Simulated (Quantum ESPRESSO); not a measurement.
**Energy of NaCl along an even scaling of the cell**

System: NaCl (Pm-3m, 2 atoms in the cell).
Method: Kohn-Sham DFT of a periodic cell, LDA, PseudoDojo 0.4.1 SR LDA standard, no spin polarisation (Quantum ESPRESSO 7.5).

The 7 runs differ only in the geometry, by an even scaling of the cell at fixed fractional positions. The structure derives from a Materials Project entry.

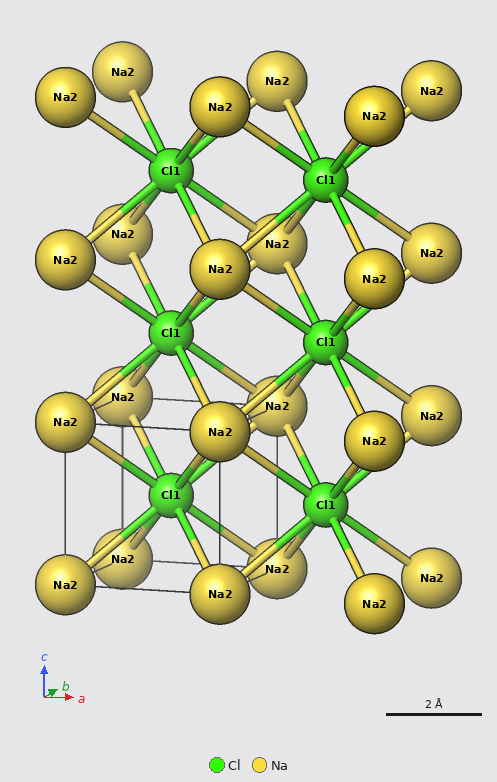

Figure 1. The structure of run 4 (ball-and-stick view of the cell of the calculation, repeated 2 × 1 × 3, seen slightly off an axis; atoms are numbered from 1 in the order of the input).

**Input file of run 4**
```
&CONTROL
  calculation = 'scf'
  prefix = 'pwscf'
  outdir = './tmp'
  pseudo_dir = './pseudo'
  tprnfor = .true.
  tstress = .true.
  disk_io = 'low'
/
&SYSTEM
  ibrav = 0
  nat = 2
  ntyp = 2
  ecutwfc = 88
  nbnd = 14
  occupations = 'smearing'
  smearing = 'fd'
  degauss = 0.00367493
/
&ELECTRONS
  conv_thr = 4d-10
  electron_maxstep = 120
  mixing_beta = 0.5
/
ATOMIC_SPECIES
Cl    35.4500 Cl.upf
Na    22.9898 Na.upf
CELL_PARAMETERS angstrom
   3.5021900000    0.0000000000    0.0000000000
   0.0000000000    3.5021900000    0.0000000000
   0.0000000000    0.0000000000    3.5021900000
ATOMIC_POSITIONS crystal
Cl     0.5000000000    0.5000000000    0.5000000000
Na     0.0000000000    0.0000000000    0.0000000000
K_POINTS automatic
8 8 8 0 0 0
```

**File bands.in of run 4**
```
&CONTROL
  calculation = 'bands'
  prefix = 'pwscf'
  outdir = './tmp'
  pseudo_dir = './pseudo'
  disk_io = 'low'
  verbosity = 'high'
/
&SYSTEM
  ibrav = 0
  nat = 2
  ntyp = 2
  ecutwfc = 88
  nbnd = 14
  occupations = 'smearing'
  smearing = 'fd'
  degauss = 0.00367493
/
&ELECTRONS
  conv_thr = 1d-08
  electron_maxstep = 120
  mixing_beta = 0.5
  diago_full_acc = .true.
/
ATOMIC_SPECIES
Cl    35.4500 Cl.upf
Na    22.9898 Na.upf
CELL_PARAMETERS angstrom
   3.5021900000    0.0000000000    0.0000000000
   0.0000000000    3.5021900000    0.0000000000
   0.0000000000    0.0000000000    3.5021900000
ATOMIC_POSITIONS crystal
Cl     0.5000000000    0.5000000000    0.5000000000
Na     0.0000000000    0.0000000000    0.0000000000
K_POINTS crystal
60
 0.0000000000  0.0000000000  0.0000000000 1
 0.0000000000  0.0714285714  0.0000000000 1
 0.0000000000  0.1428571429  0.0000000000 1
 0.0000000000  0.2142857143  0.0000000000 1
 0.0000000000  0.2857142857  0.0000000000 1
 0.0000000000  0.3571428571  0.0000000000 1
 0.0000000000  0.4285714286  0.0000000000 1
 0.0000000000  0.5000000000  0.0000000000 1
 0.0714285714  0.5000000000  0.0000000000 1
 0.1428571429  0.5000000000  0.0000000000 1
 0.2142857143  0.5000000000  0.0000000000 1
 0.2857142857  0.5000000000  0.0000000000 1
 0.3571428571  0.5000000000  0.0000000000 1
 0.4285714286  0.5000000000  0.0000000000 1
 0.5000000000  0.5000000000  0.0000000000 1
 0.4545454545  0.4545454545  0.0000000000 1
 0.4090909091  0.4090909091  0.0000000000 1
 0.3636363636  0.3636363636  0.0000000000 1
 0.3181818182  0.3181818182  0.0000000000 1
 0.2727272727  0.2727272727  0.0000000000 1
 0.2272727273  0.2272727273  0.0000000000 1
 0.1818181818  0.1818181818  0.0000000000 1
 0.1363636364  0.1363636364  0.0000000000 1
 0.0909090909  0.0909090909  0.0000000000 1
 0.0454545455  0.0454545455  0.0000000000 1
 0.0000000000  0.0000000000  0.0000000000 1
 0.0357142857  0.0357142857  0.0357142857 1
 0.0714285714  0.0714285714  0.0714285714 1
 0.1071428571  0.1071428571  0.1071428571 1
 0.1428571429  0.1428571429  0.1428571429 1
 0.1785714286  0.1785714286  0.1785714286 1
 0.2142857143  0.2142857143  0.2142857143 1
 0.2500000000  0.2500000000  0.2500000000 1
 0.2857142857  0.2857142857  0.2857142857 1
 0.3214285714  0.3214285714  0.3214285714 1
 0.3571428571  0.3571428571  0.3571428571 1
 0.3928571429  0.3928571429  0.3928571429 1
 0.4285714286  0.4285714286  0.4285714286 1
 0.4642857143  0.4642857143  0.4642857143 1
 0.5000000000  0.5000000000  0.5000000000 1
 0.4545454545  0.5000000000  0.4545454545 1
 0.4090909091  0.5000000000  0.4090909091 1
 0.3636363636  0.5000000000  0.3636363636 1
 0.3181818182  0.5000000000  0.3181818182 1
 0.2727272727  0.5000000000  0.2727272727 1
 0.2272727273  0.5000000000  0.2272727273 1
 0.1818181818  0.5000000000  0.1818181818 1
 0.1363636364  0.5000000000  0.1363636364 1
 0.0909090909  0.5000000000  0.0909090909 1
 0.0454545455  0.5000000000  0.0454545455 1
 0.0000000000  0.5000000000  0.0000000000 1
 0.5000000000  0.5000000000  0.0000000000 1
 0.5000000000  0.5000000000  0.0625000000 1
 0.5000000000  0.5000000000  0.1250000000 1
 0.5000000000  0.5000000000  0.1875000000 1
 0.5000000000  0.5000000000  0.2500000000 1
 0.5000000000  0.5000000000  0.3125000000 1
 0.5000000000  0.5000000000  0.3750000000 1
 0.5000000000  0.5000000000  0.4375000000 1
 0.5000000000  0.5000000000  0.5000000000 1
```

Command:
```bash
OMP_NUM_THREADS=1 pw.x -in pw.in > pw.out
OMP_NUM_THREADS=1 pw.x -in bands.in > bands.out
```

Run 6 has the same physical settings and fractional positions; its lattice vectors (Å) are:
```
   3.548277    0.000000    0.000000
   0.000000    3.548277    0.000000
   0.000000    0.000000    3.548277
```

**Results, with one run withheld**

```tsv
run	volume per atom (Å³)	free energy per atom, from the lowest run given (meV)	pressure (GPa)	gap on the mesh (eV)
1	20.189	0.00	−1.66	3.81
2	20.619	5.18	−2.20	3.73
3	21.048	11.71	−2.67	3.67
4	21.478	19.41	−3.08	3.60
5	21.907	28.15	−3.44	3.54
6	22.337	?	?	?
7	22.766	48.22	−4.03	3.43
```

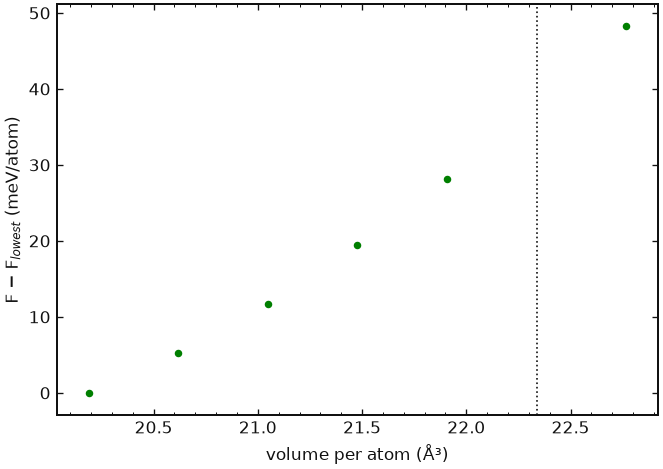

Figure 2. Free energy per atom of the runs given; the dotted line marks run 6.

Estimate the energy of run 6 from the others.

A cubic polynomial in V^(−2/3) (the Birch–Murnaghan form), fitted to the 6 runs given, misses them by at most 0.01 meV per atom. With x = V^(−2/3) − 0.13011 Å⁻², it reads F = 16.228 − 4476.1 x + 2.2096e+05 x² + 7.1491e+05 x³ (meV per atom). At run 6 it gives 37.80 meV per atom, and the run itself gives 37.79. The slope of the fit gives a pressure −dF/dV of −3.75 GPa there, and the run prints −3.75 GPa. The fit has no minimum inside this range. The gap on the mesh goes, without turning, from 3.81 eV in run 1 to 3.43 eV in run 7; run 6 has 3.48 eV. These are gaps of this functional on this mesh, which can miss the band edges; they aren't the measured gap.

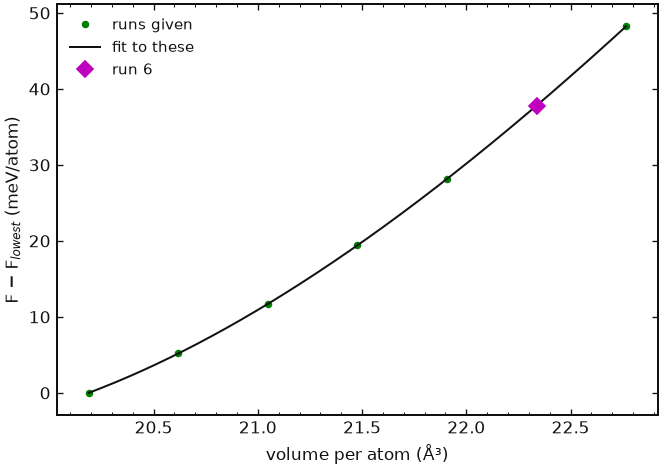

Figure 3. The fit and the withheld run.

**Some lines of the output (run 6)**
```
[...]
     unit-cell volume          =     301.4734 (a.u.)^3
     number of k points=    35  Fermi-Dirac smearing, width (Ry)=  0.0037
     total energy              =    -124.26210031 Ry
     total energy              =    -124.27139631 Ry
     total energy              =    -124.27138634 Ry
     total energy              =    -124.27141190 Ry
     total energy              =    -124.27141323 Ry
     total energy              =    -124.27141325 Ry
     the Fermi energy is     2.9957 ev
!    total energy              =    -124.27141325 Ry
     The total energy is F=E-TS. E is the sum of the following terms:
     Computing stress (Cartesian axis) and pressure
          total   stress  (Ry/bohr**3)                   (kbar)     P=      -37.51
```

Wall times with 2 atoms in the input: LDA single point (6 runs), 20 to 29 s each; LDA band structure, 44 s. They ran on one thread of Arm Neoverse V1. Each time covers all that its run computed. The hosts were shared with other jobs, which can slow a run.
